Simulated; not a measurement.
Fermi surface of NaHg2 (space group P6/mmm, No. 191) from first principles.

Input

```yaml
crystal:
  lattice:
    - [5.029, 0.0, 0.0]
    - [-2.5145, 4.35524176, 0.0]
    - [0.0, 0.0, 3.2304]
  atoms:
    - { symbol: Na, position: [0.0, 0.0, 0.0] }
    - { symbol: Hg, position: [0.33333333, 0.66666667, 0.5] }
    - { symbol: Hg, position: [0.66666667, 0.33333333, 0.5] }
basis:
  ecutwfc: 420
kpoints:
  mp_grid: { grid: [12, 12, 12] }
hamiltonian:
  xc: pbe
scf:
  occupations: { method: gaussian, width: 0.05 }
output:
  forces: true
  eigenvalues: true
  eigenstates:
    nscf_kmesh: { grid: [18, 18, 24] }
    top_band: c12
    de_dk: true
    localisation: true
  stress: true
checkpoint:
  write: ck
  compress: false
  write_wavefunctions: false
  write_every: 100000
magnetization:
  noncollinear: true
  spin_orbit: true
```

Launched as:

```sh
dft run input.yaml --threads 1 --pin off --max-ram 3072MiB --backend cpu --events-out ev --progress --plain --runs-dir out
```

Theory: DFT PBE, spin-orbit coupling, plane waves, PAW; levels and slopes on a dense k mesh at the converged density. Non-magnetic. With an inversion centre and no moment every band is doubly degenerate; a pair is shown and named once. Mesh 18×18×24, interpolated with the band slopes. Cell and positions as given, without relaxation.

Two doubly degenerate bands cross the Fermi level; this is a three-dimensional metal. The density of states at the Fermi level is 1.1 states/eV per primitive cell. The intraband plasma frequencies along the cartesian axes x, y and z of the cell as given are 5.6, 5.6 and 6.7 eV.

Band pair 47/48: one hole pocket centred at Γ (2.1 % of the zone); mean Fermi speed 12 × 10⁵ m/s.
Band pair 49/50: an open network that joins neighbouring zones in all directions (the band is filled at K, H, M and L and empty at Γ and A); mean Fermi speed 9.6 × 10⁵ m/s; weight Hg (76 %) and Na (24 %).
Weights are shares of the states' density in the atoms' Voronoi cells.

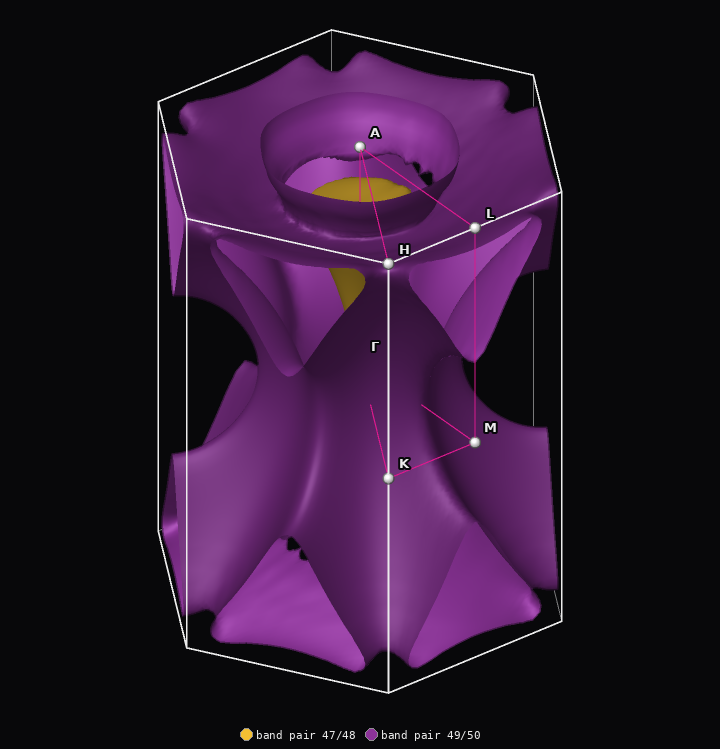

Each colour is one band. The brighter face of a sheet looks towards empty states.

Necks and pockets thinner than about two mesh steps aren't resolved, so separate pockets may in truth be joined.

Run time: the run behind this (3 atoms in its input) took 4 min of wall time on one thread of Intel Xeon 6975P-C (Granite Rapids), with a peak memory of 1.8 GiB. The host was shared with other jobs. The program was a development build.
